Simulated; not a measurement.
Band-structure calculation, with input and output: MoTe₂

The run: band-structure calculation of MoTe₂ (6 atoms in the cell). Method and program: DFT, r2SCAN, plane waves, PAW, no spin polarisation.

The structure derives from a Materials Project entry. The geometry comes from this level: r2scan-rvv10.

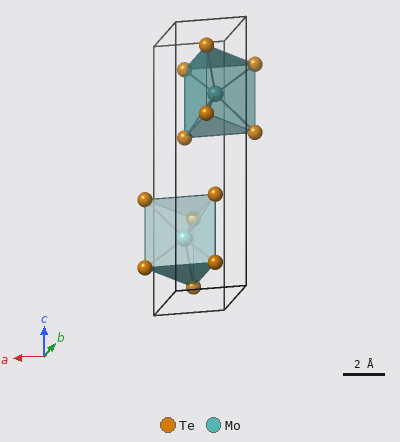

The structure (polyhedral view of the cell of the calculation, seen at an oblique angle; polyhedra are completed across the faces of the cell). An atom can appear more than once, as a periodic image.

### Results in brief

| quantity | value |
| --- | --- |
| outcome | converged |
| space group (tolerance 0.01 Å) | P6₃/mmc (194) |
| electrons treated | 92 |
| free energy | −37916.2763 eV |
| Fermi energy | 11.886 eV |
| gap on the k-point mesh | 0.93 eV |
| pressure | 1.17 GPa |
| largest force (length of the vector) | 0.034 eV/Å |
| hardware | 4 threads of Intel Xeon (Granite Rapids), 32 GiB of memory available, shared host |
| wall time | 5.1 s (CPU time 19 s) |
| peak memory | 0.99 GiB |

### Notes

Spin-orbit coupling is left out, which matters for Te.

### The input
```yaml
crystal:
  lattice:
    - [3.5421311991, 0.0, 0.0]
    - [-1.7710655996, 3.067575602, 0.0]
    - [0.0, 0.0, 14.1762755547]
  atoms:
    - { symbol: Te, position: [0.3333333333, 0.6666666667, 0.1233990641] }
    - { symbol: Te, position: [0.6666666667, 0.3333333333, 0.6234237379] }
    - { symbol: Te, position: [0.6666666667, 0.3333333333, 0.8766009359] }
    - { symbol: Te, position: [0.3333333333, 0.6666666667, 0.3765762621] }
    - { symbol: Mo, position: [0.3333333333, 0.6666666667, 0.7500122962] }
    - { symbol: Mo, position: [0.6666666667, 0.3333333333, 0.2499877038] }
kpoints:
  mp_grid: { grid: [12, 12, 2] }
  band_path:
    path:
      - [0.0, 0.0, 0.0]
      - [0.5, 0.0, 0.0]
      - [0.3333333333, 0.3333333333, 0.0]
      - [0.0, 0.0, 0.5]
      - [0.5, 0.0, 0.5]
      - [0.3333333333, 0.3333333333, 0.5]
      - [0.195312, 0.197917, 0.0]
    npoints: 1
hamiltonian:
  xc: r2scan
scf:
  occupations: { method: fixed }
  n_extra_bands: 5
output:
  forces: true
  stress: true
  eigenvalues: true
```

Launch command:
```bash
dft run input.yaml --threads 4 --pin off --max-ram 5529MiB --backend cpu --events-out ev --progress --plain --runs-dir out
```

### Output
```
scf.n_extra_bands = 5 over 46 filled bands (N_el = 92.0): the run solves 51 bands
Engine: dft, x86_64-unknown-linux-gnu
Pseudopotentials: kind: paw
Pseudopotential: Te, paw, valence charge 16, recommended cutoff 500 eV (meta_gga), Te.paw
Pseudopotential: Mo, paw, valence charge 14, recommended cutoff 500 eV (meta_gga), Mo.paw
Functional definition: r2SCAN
  parameter k0 = 0.174
  parameter k1 = 0.065
  parameter a1 = 4.9479
  exchange = r2scan_x(k0 = k0, k1 = k1, a1 = a1)
  correlation = r2scan_c
Crystal: 6 atoms, lattice volume = 154.036 Å³
Basis set: ecut = 500 eV, 3939 PW (Γ), exchange–correlation on 108×108×432 points (64 copies of the dense FFT grid, shifted against one another)
Bands: 51, of which v1, the nominal top of the filled ones, is band 46 counted from 1 (45 counted from 0)
Symmetry: 12 space group operations
Space group: P-3m1 (ITA 164), of the structure as read, at distance tolerance 5.4e-5 Å
k-points: 38 of 288
Non-local potential: Te, projectors of the file, l = 0: 2, l = 1: 2, l = 2: 2, l = 3: 2
Non-local potential: Mo, projectors of the file, l = 0: 3, l = 1: 2, l = 2: 2, l = 3: 1
PAW form: soft (Blöchl's): semilocal exchange-correlation on the pseudo side does not see the compensation charge
PAW frozen core: Te, regenerated for the run's functional (the file was generated under x = pbe(κ = 0.804, μ = 0.2195149727645171), c = pbe(β = 0.06672455060314922))
PAW frozen core: Mo, regenerated for the run's functional (the file was generated under x = pbe(κ = 0.804, μ = 0.2195149727645171), c = pbe(β = 0.06672455060314922))
PAW one-centre angular grid: Te, 590 points (default); XC on 160 Gauss nodes
PAW one-centre angular grid: Mo, 590 points (default); XC on 160 Gauss nodes
Initial density: superposition of atomic densities (neutral atoms: chi_scale 0, normalization atom), corrected by the library's trained network
Initial wavefunctions: pseudopotential atomic-orbital guess
Functional: x = r2scan, c = r2scan; τ floored in thin density (d = 2e-4 eV/Å³)
SCF iter   1: F=—  HF=-37916.211560 eV  |F-HF|=—  |Δ(HF+E_count)|=         —  Δρ=8.30e-3  dr2=1.97e-1  dr2_τ=3.91e-2  ethr=1.77e-3  ⟨swp⟩=5.1  Hψ=6309  notcnv=0  defer=77
preconditioner: auto → Resta (q_TF=auto, 2.504 Å⁻¹)  ε∞=8.3  [insulator: Δε(μ)=0.934 eV  Ē_g=6.634 eV  n_scr=52 (ndim 8)  ℏωp=18.0 eV  f_vac=0.026  ε∞_Penn≈8.3]
SCF iter   2: F=—  HF=-37916.268005 eV  |F-HF|=—  |Δ(HF+E_count)|=   5.64e-2  Δρ=4.07e-3  dr2=2.27e-2  dr2_τ=9.33e-3  ethr=2.14e-4  ⟨swp⟩=2.8  Hψ=3095  notcnv=0  defer=110
SCF iter   3: F=—  HF=-37916.271372 eV  |F-HF|=—  |Δ(HF+E_count)|=   3.37e-3  Δρ=2.48e-3  dr2=4.04e-3  dr2_τ=2.48e-4  ethr=2.47e-5  ⟨swp⟩=2.2  Hψ=2430  notcnv=0  defer=112
SCF iter   4: F=—  HF=-37916.276054 eV  |F-HF|=—  |Δ(HF+E_count)|=   4.68e-3  Δρ=3.42e-4  dr2=1.34e-4  dr2_τ=7.46e-6  ethr=4.39e-6  ⟨swp⟩=2.3  Hψ=2906  notcnv=0  defer=112
SCF iter   5: F=—  HF=-37916.276149 eV  |F-HF|=—  |Δ(HF+E_count)|=   9.50e-5  Δρ=7.42e-5  dr2=1.06e-5  dr2_τ=2.28e-7  ethr=1.45e-7  ⟨swp⟩=3.0  Hψ=3798  notcnv=0  defer=111
SCF iter   6: F=—  HF=-37916.276256 eV  |F-HF|=—  |Δ(HF+E_count)|=   1.07e-4  Δρ=1.85e-5  dr2=7.90e-7  dr2_τ=1.77e-8  ethr=1.15e-8  ⟨swp⟩=2.0  Hψ=2588  notcnv=0  defer=88
SCF iter   7: F=-37916.276257 eV  HF=-37916.276257 eV  |F-HF|=1.90e-8  |Δ(HF+E_count)|=   7.40e-7  Δρ=4.55e-6  dr2=3.67e-8  dr2_τ=1.80e-9  ethr=1.09e-10  ⟨swp⟩=11.2  Hψ=9499  notcnv=0
SCF 1 converged in 7 iterations: F = -37916.276257 eV  dr2 = 3.67e-8
  greatest PAW one-centre occupation: 0.997 electrons in one spin orbital (limit 2), on the Te atom at site 2 (counted from 0), in its partial waves of l = 2
```

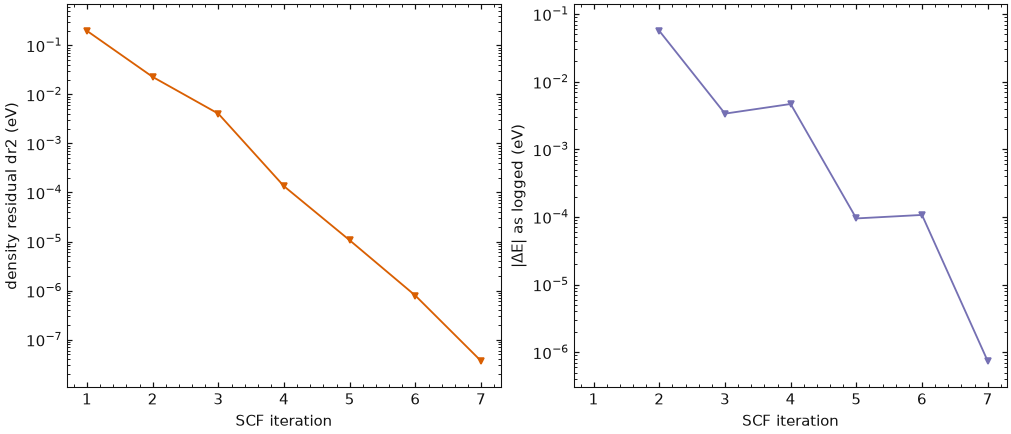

Convergence of the self-consistent field: density residual dr2 and size of the energy change against the SCF iteration. The residual falls at every step.

```
NSCF: frozen V_eff on 7 k-points
SCF converged after 7 iterations
Free energy (F): -37916.276257 eV
Harris-Foulkes:  -37916.276257 eV  (|F-HF|=1.90e-8)
Internal energy: -37916.276257 eV  (E = F + TS)
E sigma→0 (E₀):  -37916.276257 eV
Fermi energy:    11.886411 eV
--- Per-component energies (eV) ---
  E_band       = -1262.253013
  E_kinetic    = 1605.501139
  E_local      = -7738.012889  (includes V_loc(G=0)·N_el)
  E_nonlocal   = -953.587820
  E_hartree    = 4290.341384
  E_xc         = -818.720591
  E_vxc        = -960.081512  (∫ρ·V_xc dr)
  E_paw        = -25182.348592  (= ΣΔE_a)
  E_vpaw       = -1857.748891  (= ΣTr[D̂ρ^β])
  E_aug_tail   = -0.000156  (compensation charges beyond the density's cutoff)
  E_vtau       = 60.986775  (kinetic-family band-sum trace: ∫τ·v_τ [+ j·A + Jᵃ·Aᵃ] dr)
  E_ewald      = -9120.145747
  E_core_change = 0.697015  (= ΣΔE_core)
  E_smearing   = -0.000000  (= −TS)
  E_closure    = 0.000000  (closes the sum)
  Σ components = -37916.276257   (vs F -37916.276257, Δ=0.00e0)
--- Forces (eV/Å), atoms counted from 1 ---
  atom   1  Te     0.00000000    -0.00000000     0.03392205
  atom   2  Te    -0.00000000     0.00000000     0.03366228
  atom   3  Te     0.00000000     0.00000000    -0.03392205
  atom   4  Te     0.00000000    -0.00000000    -0.03366228
  atom   5  Mo    -0.00000000    -0.00000000    -0.00005278
  atom   6  Mo     0.00000000     0.00000000     0.00005278
  max |Σ_I F_I| component: 6.94e-18 eV/Å
--- Stress (GPa, compression-positive) ---
        1.201075       0.000000       0.000000
        0.000000       1.201075       0.000000
        0.000000       0.000000       1.093644
  P = ⅓ Tr σ = 1.1653 GPa (11.653 kbar)
--- Band table (eV; the first three rows and the last of 38) ---
  k-point 0: bands = ["-50.9107", "-50.9107", "-25.7054", "-25.7054", "-25.7051", "-25.7051", "-25.6868", "-25.6868", "-25.6866", "-25.6866", "-25.6318", "-25.6318", "-25.6307", "-25.6307", "-25.6182", "-25.6182", "-25.6171", "-25.6171", "-25.6044", "-25.6031", "-25.5938", "-25.5925", "-24.3243", "-24.3243", "-24.1897", "-24.1897", "-24.1897", "-24.1897", "-1.5830", "-1.3179", "-0.6285", "-0.1998", "5.8889", "7.0696", "8.8443", "9.9230", "9.9230", "9.9370", "9.9370", "10.7306", "10.7306", "10.7613", "10.7613", "10.9192", "11.3852", "11.8864", "14.8697", "14.8697", "14.9789", "14.9789", "15.1257"]
  k-point 1: bands = ["-50.9107", "-50.9107", "-25.7052", "-25.7052", "-25.7052", "-25.7052", "-25.6867", "-25.6867", "-25.6867", "-25.6867", "-25.6313", "-25.6313", "-25.6313", "-25.6313", "-25.6176", "-25.6176", "-25.6176", "-25.6176", "-25.6038", "-25.6038", "-25.5931", "-25.5931", "-24.3243", "-24.3243", "-24.1897", "-24.1897", "-24.1897", "-24.1897", "-1.4748", "-1.4746", "-0.3927", "-0.3924", "6.3580", "6.3585", "9.8550", "9.8554", "9.9299", "9.9299", "9.9299", "9.9299", "10.7461", "10.7461", "10.7461", "10.7461", "11.7684", "11.7689", "14.9053", "14.9053", "14.9054", "14.9054", "15.2508"]
  k-point 2: bands = ["-50.9101", "-50.9101", "-25.7043", "-25.7040", "-25.7037", "-25.7034", "-25.6885", "-25.6883", "-25.6853", "-25.6851", "-25.6325", "-25.6322", "-25.6314", "-25.6311", "-25.6206", "-25.6196", "-25.6183", "-25.6172", "-25.6037", "-25.6025", "-25.5929", "-25.5917", "-24.3183", "-24.3183", "-24.1996", "-24.1996", "-24.1913", "-24.1913", "-1.4819", "-1.2179", "-0.5553", "-0.1347", "5.9990", "7.1738", "8.7776", "9.7013", "9.7235", "10.0010", "10.0206", "10.3387", "10.5925", "10.6295", "10.7445", "10.9398", "11.5987", "11.7877", "14.5438", "14.6260", "14.7024", "14.8049", "14.8921"]
  k-point 37: bands = ["-50.9001", "-50.9001", "-25.7173", "-25.7173", "-25.6875", "-25.6875", "-25.6743", "-25.6743", "-25.6735", "-25.6735", "-25.6544", "-25.6544", "-25.6376", "-25.6376", "-25.6236", "-25.6236", "-25.6236", "-25.6236", "-25.5982", "-25.5982", "-25.5799", "-25.5799", "-24.3144", "-24.3144", "-24.2581", "-24.2581", "-24.2282", "-24.2282", "0.9575", "0.9575", "1.2107", "1.2107", "6.9640", "6.9641", "7.0792", "7.0792", "7.7491", "7.7493", "8.1885", "8.1885", "8.9518", "8.9518", "9.8068", "9.8068", "11.7080", "11.7081", "12.9053", "12.9053", "13.6986", "13.6990", "14.3842"]
```

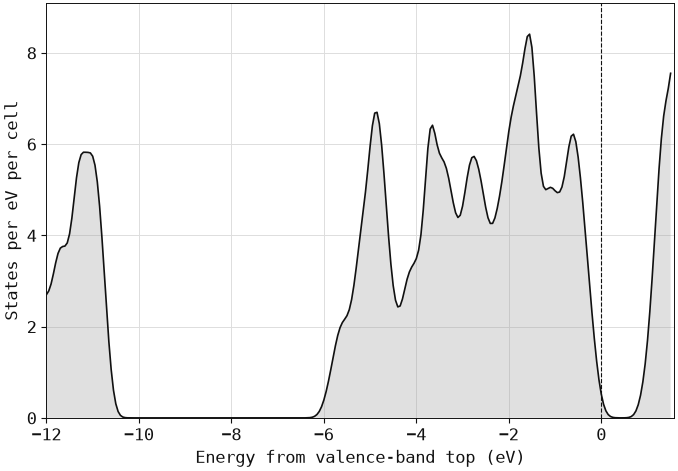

Density of states (the curve is built from the levels of the k mesh with Gaussians 0.3 eV wide, which also blur the band edges), with energies from the valence-band top. There is a gap of 0.93 eV on the k-point mesh. The curves stop near 1.5 eV above the Fermi level, where the computed bands end. Small ripples come from the finite k-point mesh.
